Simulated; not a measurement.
# CuCl (P6_3mc): further runs

One crystal, CuCl, is run at these levels: PBEsol; tasks: relaxation of cell and atoms.

All numbers are computed with an electronic-structure code; they aren't measurements. Logs are shortened: lines on timing, memory, paths and dates and some standing lists are left out, and cuts for length are marked.

## Step 1: The crystal as given

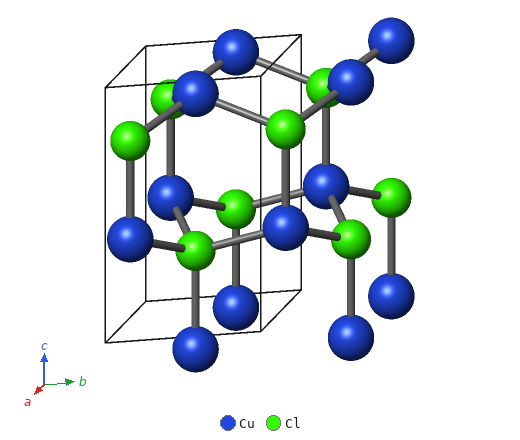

The structure, seen slightly off an axis (copper blue, chlorine green).

## Step 2: Relaxation of cell and atoms, PBEsol

input.yaml reads:

```yaml
crystal:
  lattice:
    - [3.91, 0.0, 0.0]
    - [-1.955, 3.3861593288, 0.0]
    - [0.0, 0.0, 6.42]
  atoms:
    - { symbol: Cu, position: [0.6666666667, 0.3333333333, 0.5] }
    - { symbol: Cu, position: [0.3333333333, 0.6666666667, 0.0] }
    - { symbol: Cl, position: [0.6666666667, 0.3333333333, 0.885] }
    - { symbol: Cl, position: [0.3333333333, 0.6666666667, 0.385] }
kpoints:
  mp_grid: { grid: [8, 8, 4] }
scf:
  occupations: { method: fermi_dirac, width: 0.05 }
hamiltonian:
  xc: pbesol
  pseudopotentials: { kind: all_electron, lapw: { basis_error: 0.002 } }
output:
  forces: true
  stress: true
relax:
  f_tol: 0.01
  max_steps: 60
  cell: {}
```

Potentials or basis: all-electron LAPW, scalar-relativistic.

On the command line:

```sh
$ dft run input.yaml --threads 2 --pin off --max-ram 8192MiB --backend cpu --events-out ev --progress --plain --runs-dir out
```

The log of the run:

```text
Warning: RAYON_NUM_THREADS=2 ignored (pool sized by the plan → 2); use --threads N
The last accepted step is kept in <dir> (removed where the run ends without a failure and the disk answers)
LAPW: plane waves up to 8.465 Å⁻¹, error target 2.0e-3 eV per atom; small_component_spin mean_spin; Cl in spheres of 1.027 Å, 15 of its electrons in bands, Dirac shells []; Cu in spheres of 1.277 Å, 19 of its electrons in bands, Dirac shells [] (how accurate: hamiltonian.pseudopotentials.lapw.basis_error, Limitations)
Engine: dft, x86_64-unknown-linux-gnu
Pseudopotentials: kind: all_electron
Pseudopotential: Cu, LAPW, valence charge 19, lapw/all_electron/scalar/gaussian/Cu, Koelling and Harmon's equation, gaussian nucleus
Pseudopotential: Cl, LAPW, valence charge 15, lapw/all_electron/scalar/gaussian/Cl, Koelling and Harmon's equation, gaussian nucleus
Functional definition: PBEsol
  exchange = pbesol_x
  correlation = pbesol_c
Crystal: 4 atoms, lattice volume = 85.000 Å³
Basis set: ecut = 273.0239764511612 eV, 881 PW (Γ), exchange–correlation at level 2
Bands: 41, of which v1, the nominal top of the filled ones, is band 34 counted from 1 (33 counted from 0)
Symmetry: 12 space group operations
Space group: P63mc (ITA 186), of the structure as read, at distance tolerance 4.4e-5 Å
k-points: 30 of 256 (time reversal used)
Non-local potential: Cu, projectors of the file, none
Non-local potential: Cl, projectors of the file, none
Initial density: superposition of atomic densities (chi_scale 0.1, normalization cell, long waves kept (reshape's long-wave potential 0.00 eV rms))
Initial wavefunctions: plane waves of lowest kinetic energy (no species holds an atomic orbital)
Functional: x = pbesol(κ = 0.804, μ = 0.12345679012345678), c = pbesol(β = 0.046)
iter 1 solved again at ethr=9.38e-4 eV; its pass at ethr=1.00e-1 eV (dr2=6.38e-1 eV) is discarded
SCF iter   1: F=—  HF=-115076.159706 eV  |F-HF|=—  |Δ(HF+E_count)|=         —  Δρ=2.26e-2  dr2=6.41e-1  ethr=9.38e-4  ⟨swp⟩=2.0  Hψ=8394  notcnv=0
preconditioner: auto → Resta (q_TF=auto, 2.629 Å⁻¹)  ε∞=7.8  [insulator: Δε(μ)=0.240 eV  Ē_g=9.243 eV  σ=0.050 eV  W_gap=0.79  n_scr=22 (ndim 8)  ℏωp=24.2 eV  f_vac=0.201  D(μ)=0.21/eV (n_scr^D=0)  ε∞_Penn≈7.8]
SCF iter   2: F=—  HF=-115076.335378 eV  |F-HF|=—  |Δ(HF+E_count)|=   1.76e-1  Δρ=1.00e-2  dr2=1.11e-1  ethr=9.38e-4  ⟨swp⟩=3.0  Hψ=4109  notcnv=0
SCF iter   3: F=—  HF=-115075.758066 eV  |F-HF|=—  |Δ(HF+E_count)|=   5.77e-1  Δρ=8.74e-3  dr2=8.93e-2  ethr=1.63e-4  ⟨swp⟩=3.0  Hψ=3888  notcnv=0
SCF iter   4: F=—  HF=-115075.731173 eV  |F-HF|=—  |Δ(HF+E_count)|=         —  Δρ=3.58e-3  dr2=1.63e-2  ethr=1.31e-4  ⟨swp⟩=2.0  Hψ=3572  notcnv=0
the basis was enlarged: its passes take 56.8 KiB over the memory plan, 2 of 2 planned eigensolver slots
iter 5 solved again at ethr=1.95e-6 eV; its pass at ethr=2.40e-5 eV (dr2=1.33e-3 eV) is discarded
SCF iter   5: F=—  HF=-115075.732033 eV  |F-HF|=—  |Δ(HF+E_count)|=   8.60e-4  Δρ=1.11e-3  dr2=1.33e-3  ethr=1.95e-6  ⟨swp⟩=2.0  Hψ=6260  notcnv=0
SCF iter   6: F=—  HF=-115075.730972 eV  |F-HF|=—  |Δ(HF+E_count)|=   1.06e-3  Δρ=4.48e-4  dr2=2.60e-4  ethr=1.95e-6  ⟨swp⟩=2.4  Hψ=3390  notcnv=0
SCF iter   7: F=—  HF=-115075.731064 eV  |F-HF|=—  |Δ(HF+E_count)|=   9.24e-5  Δρ=1.20e-4  dr2=2.61e-5  ethr=3.82e-7  ⟨swp⟩=3.0  Hψ=3602  notcnv=0
SCF iter   8: F=—  HF=-115075.731104 eV  |F-HF|=—  |Δ(HF+E_count)|=   3.99e-5  Δρ=2.94e-5  dr2=1.01e-6  ethr=3.83e-8  ⟨swp⟩=3.0  Hψ=3817  notcnv=0
SCF iter   9: F=—  HF=-115075.731105 eV  |F-HF|=—  |Δ(HF+E_count)|=   4.76e-7  Δρ=9.61e-6  dr2=1.47e-7  ethr=1.48e-9  ⟨swp⟩=3.0  Hψ=3674  notcnv=0
SCF iter  10: F=-115075.731105 eV  HF=-115075.731105 eV  |F-HF|=4.10e-9  |Δ(HF+E_count)|=   1.72e-9  Δρ=2.92e-6  dr2=9.60e-9  ethr=2.17e-10  ⟨swp⟩=3.0  Hψ=3540  notcnv=0
SCF 1 converged in 10 iterations: F = -115075.731105 eV  dr2 = 9.60e-9
relax step   1: F+E_penalty+E_count = -115075.73110467 eV  Δ(F+E_penalty+E_count) = +0.000e0 eV  max|allowed force component| = 2.460e-2 eV/Å  Δτ_max = 0.0000 Å  P = -5.883 GPa  Ω = 85.000 Å³  (10 SCF iters, accepted)
Crystal: 4 atoms, lattice volume = 80.014 Å³
Basis set: ecut = 284.2519395121102 eV, 881 PW (Γ), exchange–correlation at level 2
Initial density: handed on by an earlier stage of this run
Initial wavefunctions: those handed on with the density
iter 1 solved again at ethr=1.14e-6 eV; its pass at ethr=1.00e-1 eV (dr2=7.75e-4 eV) is discarded
SCF iter   1: F=—  HF=-115075.886227 eV  |F-HF|=—  |Δ(HF+E_count)|=         —  Δρ=9.15e-4  dr2=7.58e-4  ethr=1.14e-6  ⟨swp⟩=4.1  Hψ=7314  notcnv=0
preconditioner: auto → Resta (q_TF=auto, 2.655 Å⁻¹)  ε∞=7.4  [insulator: Δε(μ)=0.396 eV  Ē_g=9.880 eV  σ=0.050 eV  W_gap=0.95  n_scr=22 (ndim 8)  ℏωp=24.9 eV  f_vac=0.206  D(μ)=0.01/eV (n_scr^D=0)  ε∞_Penn≈7.4]
SCF iter   2: F=—  HF=-115075.887094 eV  |F-HF|=—  |Δ(HF+E_count)|=   8.68e-4  Δρ=9.66e-4  dr2=1.35e-3  ethr=1.12e-6  ⟨swp⟩=3.0  Hψ=3676  notcnv=0
SCF iter   3: F=—  HF=-115075.885395 eV  |F-HF|=—  |Δ(HF+E_count)|=   1.70e-3  Δρ=5.91e-4  dr2=4.78e-4  ethr=1.12e-6  ⟨swp⟩=3.0  Hψ=3505  notcnv=0
iter 4 solved again at ethr=4.63e-8 eV; its pass at ethr=7.03e-7 eV (dr2=3.15e-5 eV) is discarded
SCF iter   4: F=—  HF=-115075.885307 eV  |F-HF|=—  |Δ(HF+E_count)|=   8.75e-5  Δρ=1.51e-4  dr2=3.13e-5  ethr=4.63e-8  ⟨swp⟩=2.0  Hψ=5882  notcnv=0
SCF iter   5: F=—  HF=-115075.885316 eV  |F-HF|=—  |Δ(HF+E_count)|=   9.16e-6  Δρ=4.06e-5  dr2=1.62e-6  ethr=4.60e-8  ⟨swp⟩=3.0  Hψ=3415  notcnv=0
SCF iter   6: F=—  HF=-115075.885316 eV  |F-HF|=—  |Δ(HF+E_count)|=   3.05e-8  Δρ=1.24e-5  dr2=2.03e-7  ethr=2.38e-9  ⟨swp⟩=3.0  Hψ=3574  notcnv=0
SCF iter   7: F=—  HF=-115075.885316 eV  |F-HF|=—  |Δ(HF+E_count)|=   2.50e-7  Δρ=5.71e-6  dr2=5.18e-8  ethr=2.98e-10  ⟨swp⟩=3.0  Hψ=3491  notcnv=0
SCF iter   8: F=-115075.885317 eV  HF=-115075.885317 eV  |F-HF|=2.43e-9  |Δ(HF+E_count)|=   3.55e-8  Δρ=1.20e-6  dr2=1.78e-9  ethr=7.61e-11  ⟨swp⟩=3.0  Hψ=3733  notcnv=0
SCF 2 converged in 8 iterations: F = -115075.885317 eV  dr2 = 1.78e-9
relax step   2: F+E_penalty+E_count = -115075.88531652 eV  Δ(F+E_penalty+E_count) = -1.542e-1 eV  max|allowed force component| = 6.799e-2 eV/Å  Δτ_max = 0.0017 Å  P = -3.822 GPa  Ω = 80.014 Å³  (8 SCF iters, accepted)
Crystal: 4 atoms, lattice volume = 71.876 Å³
Basis set: ecut = 305.3229782570966 eV, 881 PW (Γ), exchange–correlation at level 2
iter 1 solved again at ethr=4.62e-6 eV; its pass at ethr=1.00e-1 eV (dr2=3.14e-3 eV) is discarded
SCF iter   1: F=—  HF=-115075.954063 eV  |F-HF|=—  |Δ(HF+E_count)|=         —  Δρ=2.18e-3  dr2=3.61e-3  ethr=4.62e-6  ⟨swp⟩=4.1  Hψ=7610  notcnv=0
[... 22 lines left out ...]
SCF 4 converged in 7 iterations: F = -115075.970792 eV  dr2 = 2.75e-8
relax step   4: F+E_penalty+E_count = -115075.97079156 eV  Δ(F+E_penalty+E_count) = -2.107e-2 eV  max|allowed force component| = 4.293e-3 eV/Å  Δτ_max = 0.0341 Å  P = -0.125 GPa  Ω = 74.188 Å³  (7 SCF iters, accepted)
Crystal: 4 atoms, lattice volume = 74.031 Å³
Basis set: ecut = 299.36756048616445 eV, 881 PW (Γ), exchange–correlation at level 2
iter 1 solved again at ethr=1.14e-8 eV; its pass at ethr=1.00e-1 eV (dr2=7.76e-6 eV) is discarded
SCF iter   1: F=—  HF=-115075.971048 eV  |F-HF|=—  |Δ(HF+E_count)|=         —  Δρ=1.19e-4  dr2=8.04e-6  ethr=1.14e-8  ⟨swp⟩=5.1  Hψ=8351  notcnv=0
preconditioner: auto → Resta (q_TF=auto, 2.690 Å⁻¹)  ε∞=7.3  [insulator: Δε(μ)=0.595 eV  Ē_g=10.314 eV  σ=0.050 eV  W_gap=0.99  n_scr=22 (ndim 8)  ℏωp=25.9 eV  f_vac=0.182  D(μ)=0.00/eV (n_scr^D=0)  ε∞_Penn≈7.3]
SCF iter   2: F=—  HF=-115075.971050 eV  |F-HF|=—  |Δ(HF+E_count)|=   1.74e-6  Δρ=7.54e-5  dr2=4.21e-6  ethr=1.14e-8  ⟨swp⟩=3.0  Hψ=3613  notcnv=0
SCF iter   3: F=—  HF=-115075.971046 eV  |F-HF|=—  |Δ(HF+E_count)|=   4.43e-6  Δρ=5.58e-5  dr2=2.16e-6  ethr=6.19e-9  ⟨swp⟩=3.0  Hψ=3585  notcnv=0
SCF iter   4: F=—  HF=-115075.971045 eV  |F-HF|=—  |Δ(HF+E_count)|=   5.16e-7  Δρ=2.20e-5  dr2=4.64e-7  ethr=3.17e-9  ⟨swp⟩=2.0  Hψ=3361  notcnv=0
iter 5 solved again at ethr=5.69e-11 eV; its pass at ethr=6.83e-10 eV (dr2=3.87e-8 eV) is discarded
SCF iter   5: F=-115075.971045 eV  HF=-115075.971045 eV  |F-HF|=1.02e-8  |Δ(HF+E_count)|=   2.14e-8  Δρ=5.11e-6  dr2=3.85e-8  ethr=5.69e-11  ⟨swp⟩=2.0  Hψ=5921  notcnv=0
SCF 5 converged in 5 iterations: F = -115075.971045 eV  dr2 = 3.85e-8
relax step   5: F+E_penalty+E_count = -115075.97104529 eV  Δ(F+E_penalty+E_count) = -2.537e-4 eV  max|allowed force component| = 1.664e-3 eV/Å  Δτ_max = 0.0037 Å  P = -0.013 GPa  Ω = 74.031 Å³  (5 SCF iters, accepted)
iter 1 solved again at ethr=7.59e-11 eV; its pass at ethr=1.00e-1 eV (dr2=5.16e-8 eV) is discarded
SCF iter   1: F=—  HF=-115075.971067 eV  |F-HF|=—  |Δ(HF+E_count)|=         —  Δρ=8.73e-6  dr2=4.08e-8  ethr=7.59e-11  ⟨swp⟩=5.5  Hψ=9481  notcnv=0  reapply=23
preconditioner: auto → Resta (q_TF=auto, 2.690 Å⁻¹)  ε∞=7.3  [insulator: Δε(μ)=0.596 eV  Ē_g=10.315 eV  σ=0.050 eV  W_gap=0.99  n_scr=22 (ndim 8)  ℏωp=25.9 eV  f_vac=0.180  D(μ)=0.00/eV (n_scr^D=0)  ε∞_Penn≈7.3]
SCF iter   2: F=-115075.971068 eV  HF=-115075.971068 eV  |F-HF|=7.83e-8  |Δ(HF+E_count)|=   5.06e-7  Δρ=5.38e-6  dr2=2.27e-8  ethr=5.99e-11  ⟨swp⟩=2.4  Hψ=3389  notcnv=0
SCF 6 converged in 2 iterations: F = -115075.971068 eV  dr2 = 2.27e-8
relax step   6: F+E_penalty+E_count = -115075.97106765 eV  Δ(F+E_penalty+E_count) = -2.236e-5 eV  max|allowed force component| = 1.633e-3 eV/Å  Δτ_max = 0.0000 Å  P = -0.013 GPa  Ω = 74.031 Å³  stress off target by 2.05e-2 GPa  SCF on the basis re-selected at this cell (its energy is not comparable with the rows above)  (2 SCF iters)
basis re-selected at this cell: Δ(F+E_penalty+E_count) = -2.236e-5 eV, ΔP = +0.001 GPa vs the last step (what re-selecting the basis moved, after the strain that the cell walked since its last selection, with what the two solves' SCF thresholds leave and, on support functions, any second-order correction that the steps lacked; it is no measure of the basis error at this ecutwfc). This SCF's stress stands 2.05e-2 GPa from its target on what of the cell is left free (relax.cell.stress_tol is 5.00e-2 GPa) and its largest allowed force component is 1.63e-3 eV/Å (relax.f_tol is 1.00e-2 eV/Å): within both
SCF converged after 2 iterations
Free energy (F): -115075.971068 eV
Harris-Foulkes:  -115075.971068 eV  (|F-HF|=7.83e-8)
Internal energy: -115075.971034 eV  (E = F + TS)
E sigma→0 (E₀):  -115075.971051 eV
Entropy (-TS):   -0.000034 eV (-0.009 meV/atom)
Fermi energy:    8.842733 eV
--- Per-component energies (eV) ---
  E_band       = -4080.917685
  E_kinetic    = 116736.863161
  E_xc         = -5105.735696
  E_electrostatic = -226707.098498  (all electrons and nuclei)
  E_smearing   = -0.000034  (= −TS)
  E_closure    = 0.000000  (closes the sum)
  E_atoms      = -115061.885598  (free atoms, spherical and without spin; not in F)
  Σ components = -115075.971068   (vs F -115075.971068, Δ=0.00e0)
  Basis errors (estimates in eV, not in F): energy 9.6e-4 per atom: plane waves 8.7e-4 (5.4e-4 summed), levels above the bands 3.3e-60, relativity 3.5e-8, radial functions 9.0e-5, core shells 4.9e-10; eigenvalues (radial functions only) 1.1e-6; not estimated: angular momenta, meshes, grids; target (lapw.basis_error) 2.0e-3; muffin-tin radii Cl 0.980 Å, Cu 1.220 Å
--- Forces (eV/Å), atoms counted from 1 ---
  atom   1  Cu     0.00000000    -0.00000000     0.00162950
  atom   2  Cu     0.00000000     0.00000000     0.00162950
  atom   3  Cl     0.00000000    -0.00000000    -0.00163589
  atom   4  Cl     0.00000000     0.00000000    -0.00163589
  max |Σ_I F_I| component: 1.28e-5 eV/Å
--- Stress (GPa, compression-positive) ---
       -0.020524      -0.000000       0.000000
       -0.000000      -0.020524       0.000000
        0.000000       0.000000       0.002712
  P = ⅓ Tr σ = -0.0128 GPa (-0.128 kbar)
--- Relaxed structure (5 steps of the walk, 5 accepted, 1 SCFs on fresh bases) ---
  F+E_penalty+E_count = -115075.97106765 eV   max|allowed force component| = 1.633e-3 eV/Å   (the final SCF, on the basis selected at the relaxed cell)
  cell:  # Å, volume = 74.0309 Å³
    - [3.7191640958393193, -1.5047180757631799e-33, 9.13432050611131e-34]
    - [-1.8595820479196596, 3.220890587839834, -5.399905772050257e-18]
    - [1.4998040319491045e-33, -1.0237969241944315e-17, 6.180049243507735]
  atoms:
    - { symbol: Cu, position: [0.6666666666666665, 0.33333333333333326, 0.5084753181705386] }
    - { symbol: Cu, position: [0.33333333333333326, 0.6666666666666665, 0.00847531817053874] }
    - { symbol: Cl, position: [0.6666666666666665, 0.33333333333333326, 0.8765246818294611] }
    - { symbol: Cl, position: [0.33333333333333326, 0.6666666666666665, 0.37652468182946125] }
```

It took 70 s on 2 threads of Intel Xeon Platinum 8375C at 2.90GHz (Ice Lake), shared host; peak memory 0.46 GiB.

What came out:

* Free energy: -115075.9711 eV
* Relaxed volume: 18.51 Å³/atom
* Relaxed cell: a = 3.719 Å, b = 3.719 Å, c = 6.180 Å, α = 90.00°, β = 90.00°, γ = 120.00°
* Space group after relaxing (to 0.05 Å): P6_3mc (No. 186)
* Energy gained by relaxing: 60.0 meV/atom
* Ionic steps: 6
* Pressure after relaxing: 0.0 GPa
* Band gap on the k mesh: 0.60 eV

Step by step:
| step | energy change (eV) | largest force (eV/Å) | volume (Å³) |
| --- | --- | --- | --- |
| 1 | 0.0000 | 0.0246 | 85.00 |
| 2 | -0.1542 | 0.0680 | 80.01 |
| 3 | -0.2186 | 0.0236 | 71.88 |
| 4 | -0.2397 | 0.0043 | 74.19 |
| 5 | -0.2399 | 0.0017 | 74.03 |
| 6 | -0.2400 | 0.0016 | 74.03 |

Final structure:
```yaml
crystal:
  lattice:
    - [3.71916, 0.00000, 0.00000]
    - [-1.85958, 3.22089, 0.00000]
    - [0.00000, 0.00000, 6.18005]
  atoms:
    - { symbol: Cu, position: [0.66667, 0.33333, 0.50848] }
    - { symbol: Cu, position: [0.33333, 0.66667, 0.00848] }
    - { symbol: Cl, position: [0.66667, 0.33333, 0.87652] }
    - { symbol: Cl, position: [0.33333, 0.66667, 0.37652] }
```

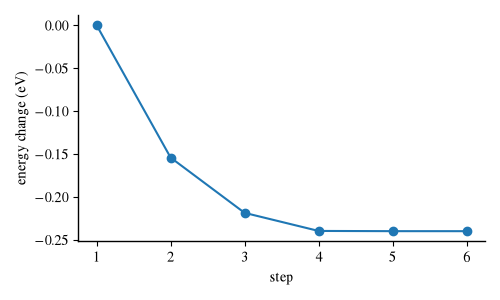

Energy along the run.

A k mesh can miss the band edges. As with any semilocal functional, this PBEsol gap is likely too small.

## Step 3: Relaxation of cell and atoms, PBEsol, target pressure 5 GPa, at which the enthalpy is minimised

input.yaml: that of step 2 with these lines changed.

```diff
@@ -23,2 +23,2 @@
   max_steps: 60
-  cell: {}
+  cell: { p_target: 5 }
```

Potentials or basis: all-electron LAPW, scalar-relativistic.

On the command line:

```sh
$ dft run input.yaml --threads 2 --pin off --max-ram 8192MiB --backend cpu --events-out ev --progress --plain --runs-dir out
```

Wall time 84 s (2 threads of Intel Xeon Platinum 8375C at 2.90GHz (Ice Lake), shared host); peak memory 0.45 GiB.

The run converged. Its results:

| Quantity | Value |
| --- | --- |
| Free energy | -115075.8993 eV |
| Relaxed volume | 17.27 Å³/atom |
| Relaxed cell | a = 3.610 Å, b = 3.610 Å, c = 6.121 Å, α = 90.00°, β = 90.00°, γ = 120.00° |
| Space group after relaxing (to 0.05 Å) | P6_3mc (No. 186) |
| Energy change on relaxing (the enthalpy is what falls) | -42.1 meV/atom |
| Ionic steps | 7 |
| Pressure after relaxing | 5.0 GPa |
| Band gap on the k mesh | 0.77 eV |

The path:
```csv
step,energy change (eV),largest force (eV/Å),volume (Å³)
1,0.0000,0.0246,85.00
2,-0.2225,0.0937,75.94
3,-0.0482,0.0198,66.65
4,-0.1511,0.0255,68.62
5,-0.1680,0.0054,69.08
6,-0.1681,0.0011,69.08
7,-0.1682,0.0010,69.08
```

Final structure:
```
Cu Cl
1.0
     3.60990    0.00000    0.00000
    -1.80495    3.12627    0.00000
     0.00000    0.00000    6.12103
Cu Cl
2 2
Cartesian
  1.8050 1.0421 3.1325
  0.0000 2.0842 0.0720
  1.8050 1.0421 5.3452
  0.0000 2.0842 2.2846
```

Caveat: the volume moved by over 15 % within the run, which can make the end points rough.

## Step 4: Relaxation of cell and atoms, PBEsol, target pressure 10 GPa, at which the enthalpy is minimised

input.yaml: that of step 3 with these lines changed.

```diff
@@ -23,2 +23,2 @@
   max_steps: 60
-  cell: { p_target: 5 }
+  cell: { p_target: 10 }
```

On the command line:

```sh
$ dft run input.yaml --threads 2 --pin off --max-ram 8192MiB --backend cpu --events-out ev --progress --plain --runs-dir out
```

It took 2 min on 2 threads of Intel Xeon Platinum 8375C at 2.90GHz (Ice Lake), shared host; peak memory 0.46 GiB.

Results (log left out):

| Item | Value |
| --- | --- |
| Free energy | -115075.7142 eV |
| Relaxed volume | 16.28 Å³/atom |
| Relaxed cell | a = 3.467 Å, b = 3.467 Å, c = 6.252 Å, α = 90.00°, β = 90.00°, γ = 120.00° |
| Space group after relaxing (to 0.05 Å) | P6_3mc (No. 186) |
| Energy change on relaxing (the enthalpy is what falls) | +4.2 meV/atom |
| Ionic steps | 11 |
| Pressure after relaxing | 10.0 GPa |
| Band gap on the k mesh | 0.98 eV |

The path:
```
step  energy change (eV)  largest force (eV/Å)  volume (Å³)
   1              0.0000                0.0246        85.00
   2             -0.2305                0.1107        74.41
   3              0.0708                0.0096        64.73
   4             -0.0222                0.1047        66.07
   5             -0.0138                0.0998        65.87
   6              0.0161                0.0710        65.17
   7              0.0127                0.0060        65.18
   8              0.0142                0.0000        65.15
   9              0.0137                0.0002        65.15
  10              0.0169                0.0004        65.10
  11              0.0169                0.0004        65.10
```

Final structure:
```cif
data_structure
_symmetry_space_group_name_H-M 'P 1'
_symmetry_Int_Tables_number 1
_cell_length_a 3.4674
_cell_length_b 3.4674
_cell_length_c 6.2523
_cell_angle_alpha 90.000
_cell_angle_beta 90.000
_cell_angle_gamma 120.000
_cell_volume 65.10
loop_
_atom_site_label
_atom_site_type_symbol
_atom_site_fract_x
_atom_site_fract_y
_atom_site_fract_z
_atom_site_occupancy
Cu1 Cu 0.66667 0.33333 0.52063 1
Cu2 Cu 0.33333 0.66667 0.02063 1
Cl1 Cl 0.66667 0.33333 0.86437 1
Cl2 Cl 0.33333 0.66667 0.36437 1
```

Caveat: the volume moved by over 15 % within the run, which can make the end points rough.

## Step 5: The runs side by side

| cell | gap on the mesh (eV) | pressure (GPa) |
| --- | --- | --- |
| relaxed | 0.60 | 0.0 |
| relaxed to 5 GPa | 0.77 | 5.0 |
| relaxed to 10 GPa | 0.98 | 10.0 |

Alike in all rows: task relaxation of cell and atoms; level PBEsol; potentials or basis all-electron LAPW, scalar-relativistic; no spin polarisation; k mesh 8 × 8 × 4; smearing fermi-dirac 0.05 eV; basis error allowed 0.002 eV/atom.

Caveats: the volume moved by over 15 % within the run, which can make the end points rough (some runs).

Compare energies only between runs with the same functional and basis.
